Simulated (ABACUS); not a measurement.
## Run report: HfN, geometry relaxation (part 1 of 3)

System: HfN (Fm-3m, 2 atoms in the cell).
Method: Kohn-Sham DFT of a periodic cell, r2SCAN, SG15 ONCV 1.2 PBE, no spin polarisation (ABACUS 3.10.1).

The structure derives from an entry of the Crystallography Open Database.

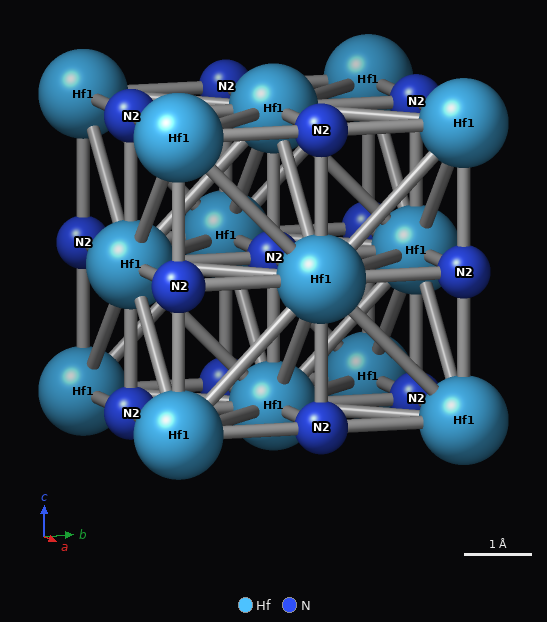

Fig. 1: The input geometry (ball-and-stick view of the cell 4 times as large as that of the calculation, set on its symmetry axes, seen slightly off an axis; atoms are numbered from 1 in the order of the input). An atom can appear more than once, as a periodic image.

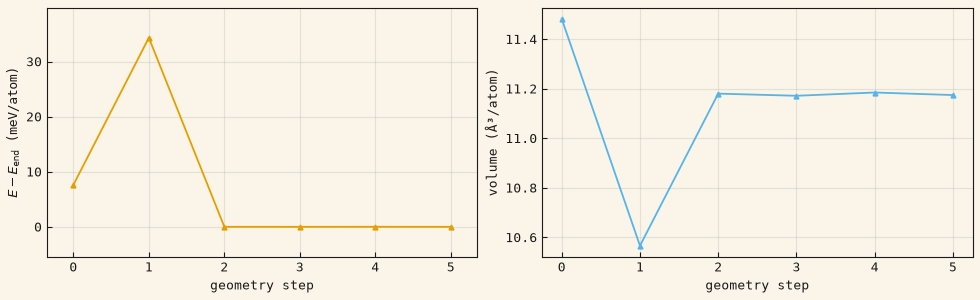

Fig. 2: Progress of the relaxation, step by step (steps are counted from 0).

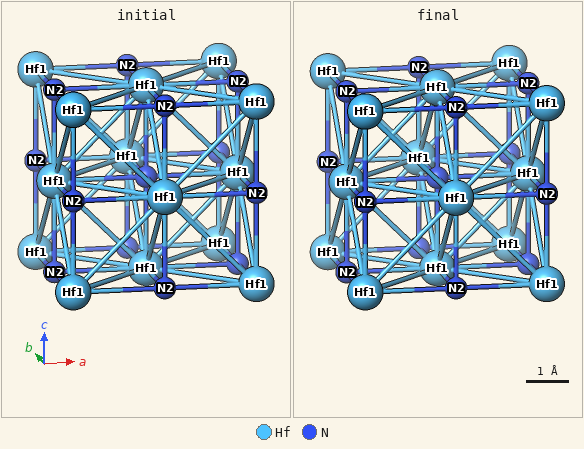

Fig. 3: Before (left) and after (right) the relaxation, at one scale (ball-and-stick view of the cell 4 times as large as that of the calculation, set on its symmetry axes, seen slightly off an axis). Over 5 geometry steps the energy falls by 7.6 meV per atom. All forces vanish by symmetry, so only the cell relaxes. The pressure goes from −7.63 to −0.01 GPa. The atoms keep their places relative to the cell (all moves are under 0.005 Å). The drawn cell changes as follows: a = b = c 4.512 → 4.471 Å (−0.9 %); the volume changes by −2.7 %. Distances before and after: Hf1–Hf1 3.190 → 3.162 Å, Hf1–N2 2.256 → 2.236 Å. The space group stays Fm-3m (No. 225). (Atoms are counted from 1 in the order of the input.)

The input and output of the run follow.

**Input**
```
INPUT_PARAMETERS
suffix              HfN
calculation         cell-relax
basis_type          pw
pseudo_dir          ./
symmetry            1
dft_functional      MGGA_X_R2SCAN+MGGA_C_R2SCAN
ecutwfc             97
pseudo_rcut         7
nspin               1
nbands              20
ks_solver           dav
smearing_method     fd
smearing_sigma      0.00367493
scf_thr             1e-08
scf_nmax            100
mixing_type         broyden
mixing_beta         0.7
cal_force           1
cal_stress          1
mixing_tau          1
relax_nmax          60
force_thr_ev        0.02
relax_method        cg
out_stru            1
stress_thr          0.2
kpar                4
```

**File STRU**
```
ATOMIC_SPECIES
Hf 178.4900 Hf_ONCV_PBE-1.2.upf
N 14.0070 N_ONCV_PBE-1.2.upf

LATTICE_CONSTANT
6.0291065658

LATTICE_VECTORS
0.0000000000 0.7071067812 0.7071067812
0.7071067812 0.0000000000 0.7071067812
0.7071067812 0.7071067812 0.0000000000

ATOMIC_POSITIONS
Cartesian

Hf
0.0
1
0.0000000000 0.0000000000 0.0000000000 1 1 1

N
0.0
1
0.7071067812 0.7071067812 0.7071067812 1 1 1
```

**File KPT**
```
K_POINTS
0
Gamma
6 6 6 0 0 0
```

Run as:
```bash
OMP_NUM_THREADS=1 mpirun -np 4 abacus > log
```

**Output**
```
ABACUS v3.10.1

               Atomic-orbital Based Ab-initio Computation at UStc

 ------------------------------------------------------------------------------------

 READING GENERAL INFORMATION
                           global_out_dir = OUT.HfN/
                           global_in_card = INPUT
                               pseudo_dir = ./
                              orbital_dir =
                                    DSIZE = 4
                                    GSIZE = 1

 READING UNITCELL INFORMATION
                                    ntype = 2
                  lattice constant (Bohr) = 6.02911
              lattice constant (Angstrom) = 3.19046

 READING ATOM TYPE 1
                               atom label = Hf
                      L=0, number of zeta = 1
                      L=1, number of zeta = 1
                      L=2, number of zeta = 1
             number of atom for this type = 1

 READING ATOM TYPE 2
                               atom label = N
                      L=0, number of zeta = 1
                      L=1, number of zeta = 1
                      L=2, number of zeta = 1
             number of atom for this type = 1

                        TOTAL ATOM NUMBER = 2
CARTESIAN COORDINATES ( UNIT =       6.029106565800 Bohr ).
    atom                   x                   y                   z     mag                  vx                  vy                  vz
tauc_Hf1            0.0000000000        0.0000000000        0.0000000000  0.0000        0.0000000000        0.0000000000        0.0000000000
tauc_N1            0.7071067812        0.7071067812        0.7071067812  0.0000        0.0000000000        0.0000000000        0.0000000000

                          Volume (Bohr^3) = 154.969
                             Volume (A^3) = 22.964

 Lattice vectors: (Cartesian coordinate: in unit of a_0)
                   +0           +0.707107           +0.707107
            +0.707107                  +0           +0.707107
            +0.707107           +0.707107                  +0
 Reciprocal vectors: (Cartesian coordinate: in unit of 2 pi/a_0)
            -0.707107           +0.707107           +0.707107
            +0.707107           -0.707107           +0.707107
            +0.707107           +0.707107           -0.707107
 The esolver type has been set to : ksdft_pw

                PAO radial cut off (Bohr) = 7

 Read in pseudopotential file is Hf_ONCV_PBE-1.2.upf
                     pseudopotential type = NC
          exchange-correlation functional = PBE
                 nonlocal core correction = 0
                        valence electrons = 26
                                     lmax = 3
                           number of zeta = 0
                     number of projectors = 8
                           L of projector = 0
                           L of projector = 0
                           L of projector = 1
                           L of projector = 1
                           L of projector = 2
                           L of projector = 2
                           L of projector = 3
                           L of projector = 3
 XC functional updated to : MGGA_X_R2SCAN+MGGA_C_R2SCAN
          exchange-correlation functional = MGGA_X_R2SCAN+MGGA_C_R2SCAN
                PAO radial cut off (Bohr) = 7

 Read in pseudopotential file is N_ONCV_PBE-1.2.upf
                     pseudopotential type = NC
          exchange-correlation functional = PBE
                 nonlocal core correction = 0
                        valence electrons = 5
                                     lmax = 1
                           number of zeta = 0
                     number of projectors = 4
                           L of projector = 0
                           L of projector = 0
                           L of projector = 1
                           L of projector = 1
 XC functional updated to : MGGA_X_R2SCAN+MGGA_C_R2SCAN
          exchange-correlation functional = MGGA_X_R2SCAN+MGGA_C_R2SCAN
     initial pseudo atomic orbital number = 0

 SETUP THE ELECTRONS NUMBER
            electron number of element Hf = 26
      total electron number of element Hf = 26
             electron number of element N = 5
       total electron number of element N = 5
            AUTOSET number of electrons:  = 31
                           occupied bands = 16
                                   NBANDS = 20
                                   NLOCAL = 18

%%%%%%%%%%%%%%%%%%%%%%%%%%%%%%%%%%%%%%%%%%%%%%%%%%%%%%%%%%%%%%%%%%%%%%%%%%%%%%%%%%%%%%%%%%%%%%%%%%%%%%%%%%
 Warning: the number of valence electrons in pseudopotential > 4 for Hf: [Xe] 4f14 5d2 6s2
 Pseudopotentials with additional electrons can yield (more) accurate outcomes, but may be less efficient.
 If you're confident that your chosen pseudopotential is appropriate, you can safely ignore this warning.
%%%%%%%%%%%%%%%%%%%%%%%%%%%%%%%%%%%%%%%%%%%%%%%%%%%%%%%%%%%%%%%%%%%%%%%%%%%%%%%%%%%%%%%%%%%%%%%%%%%%%%%%%%

 SETUP THE PLANE WAVE BASIS
 energy cutoff for charge/potential (unit:Ry) = 388
            fft grid for charge/potential = [ 40, 40, 40 ]
                        fft grid division = [ 1, 1, 1 ]
        big fft grid for charge/potential = [ 40, 40, 40 ]
                                     nbxx = 64000
                                     nrxx = 64000

 SETUP PLANE WAVES FOR CHARGE/POTENTIAL
                    number of plane waves = 19891
                         number of sticks = 955

 PARALLEL PW FOR CHARGE/POTENTIAL
     PROC   COLUMNS(POT)             PW
        1            955          19891
 --------------- sum -------------------
        1            955          19891
                            number of |g| = 240
                                  max |g| = 356
                                  min |g| = 0

----------- Double Check Mixing Parameters Begin ------------
mixing_type: broyden
mixing_beta: 0.7
mixing_gg0: 1
mixing_gg0_min: 0.1
mixing_ndim: 8
----------- Double Check Mixing Parameters End ------------

 LATTICE VECTORS: (CARTESIAN COORDINATE: IN UNIT OF A0)
                   +0           +0.707107           +0.707107
            +0.707107                  +0           +0.707107
            +0.707107           +0.707107                  +0
                       right hand lattice = 1
                                   NORM_A = 1
                                   NORM_B = 1
                                   NORM_C = 1
                           ALPHA (DEGREE) = 60
                           BETA  (DEGREE) = 60
                           GAMMA (DEGREE) = 60

 The lattice vectors have been changed (STRU_SIMPLE.cif)

(for optimal symmetric configuration:)
                             BRAVAIS TYPE = 3
                     BRAVAIS LATTICE NAME = 03. Cubic F (face-centered)
                                    ibrav = 3
                                    IBRAV = 3
                                  BRAVAIS = FACE CENTERED CUBIC
                       LATTICE CONSTANT A = 1.41421
Original cell was already a primitive cell.
                        ROTATION MATRICES = 48
              PURE POINT GROUP OPERATIONS = 48
                   SPACE GROUP OPERATIONS = 48
                              POINT GROUP = O_h
               POINT GROUP IN SPACE GROUP = O_h

 SETUP K-POINTS
                                    nspin = 1
                   Input type of k points = Monkhorst-Pack(Gamma)
                                   nkstot = 216
                       right hand lattice = 1
(for reciprocal lattice: )
                             BRAVAIS TYPE = 2
                     BRAVAIS LATTICE NAME = 02. Cubic I (body-centered)
                                    ibrav = 2
                       right hand lattice = 1
(for k-lattice: )
                             BRAVAIS TYPE = 2
                     BRAVAIS LATTICE NAME = 02. Cubic I (body-centered)
                                    ibrav = 2
                       right hand lattice = 1
                        ROTATION MATRICES = 48
                               nkstot_ibz = 16
K-POINTS REDUCTION ACCORDING TO SYMMETRY
     IBZ    DIRECT_X    DIRECT_Y    DIRECT_Z  WEIGHT  ibz2bz
       1  0.00000000  0.00000000  0.00000000  0.0046       0
       2  0.16666667  0.16666667  0.16666667  0.0370       1
       3  0.33333333  0.33333333  0.33333333  0.0370       2
       4  0.50000000  0.50000000  0.50000000  0.0185       3
       5  0.16666667  0.16666667  0.00000000  0.0278       7
       6  0.33333333  0.33333333  0.16666667  0.1111       8
       7  0.50000000  0.50000000  0.33333333  0.1111       9
       8  0.50000000  0.33333333  0.33333333  0.1111      10
       9  0.33333333  0.16666667  0.16666667  0.0556      11
      10  0.33333333  0.33333333  0.00000000  0.0278      14
      11  0.50000000  0.50000000  0.16666667  0.1111      15
      12 -0.33333333  0.33333333  0.33333333  0.0556      16
      13  0.50000000  0.50000000  0.00000000  0.0139      21
      14  0.50000000  0.33333333  0.16666667  0.1111      51
      15  0.50000000  0.33333333 -0.33333333  0.1111      52
      16  0.50000000  0.33333333 -0.16666667  0.0556      58

                               nkstot now = 16
[... K-POINTS DIRECT COORDINATES: 16 rows ...]

           k-point number in this process = 4
       minimum distributed K point number = 4
[... stars of the k points ...]

[... K-POINTS CARTESIAN COORDINATES: 4 rows ...]

[... K-POINTS DIRECT COORDINATES: 4 rows ...]

 SETUP PLANE WAVES FOR WAVE FUNCTIONS
     energy cutoff for wavefunc (unit:Ry) = 97
              fft grid for wave functions = [ 40, 40, 40 ]
                    number of plane waves = 2975
                         number of sticks = 271

 PARALLEL PW FOR WAVE FUNCTIONS
     PROC   COLUMNS(POT)             PW
        1            271           2975
 --------------- sum -------------------
        1            271           2975

 SETUP NONLOCAL PSEUDOPOTENTIALS IN PLANE WAVE BASIS
 Hf non-local projectors:
 projector 1 L=0
 projector 2 L=0
 projector 3 L=1
 projector 4 L=1
 projector 5 L=2
 projector 6 L=2
 projector 7 L=3
 projector 8 L=3
 N non-local projectors:
 projector 1 L=0
 projector 2 L=0
 projector 3 L=1
 projector 4 L=1
      TOTAL NUMBER OF NONLOCAL PROJECTORS = 40

 Init Non-Local PseudoPotential table :
 Init Non-Local-Pseudopotential done.

                                     npwx = 2523

 -------------------------------------------
 STEP OF RELAXATION : 1
 -------------------------------------------
                                 init_chg = atomic

 PW ALGORITHM --------------- ION=   1  ELEC=   1--------------------------------

 Density error is 0.496164440732
                          Error Threshold = 0.01
----------------------------------------------------------
     Energy           Rydberg                 eV
----------------------------------------------------------
 E_KohnSham     -466.0476289711      -6340.9032933974
 E_Harris       -470.4245983797      -6400.4550173250
 E_Fermi        2.0531436107         27.9344519179
----------------------------------------------------------

 PW ALGORITHM --------------- ION=   1  ELEC=   2--------------------------------

 Density error is 0.387402279844
                          Error Threshold = 0.00160053045398
----------------------------------------------------------
     Energy           Rydberg                 eV
----------------------------------------------------------
 E_KohnSham     -466.2416746829      -6343.5434207501
 E_Harris       -461.2146057880      -6275.1466395408
 E_Fermi        2.0324013915         27.6522395481
----------------------------------------------------------

 PW ALGORITHM --------------- ION=   1  ELEC=   3--------------------------------

 Density error is 0.00653444498734
                          Error Threshold = 0.00124968477369
----------------------------------------------------------
     Energy           Rydberg                 eV
```

The r2SCAN cell relaxation behind this (2 atoms in its input) took 67 s (wall time) on 4 MPI ranks of Intel Xeon 6975P-C (Granite Rapids). The host was shared, so the time is rough.
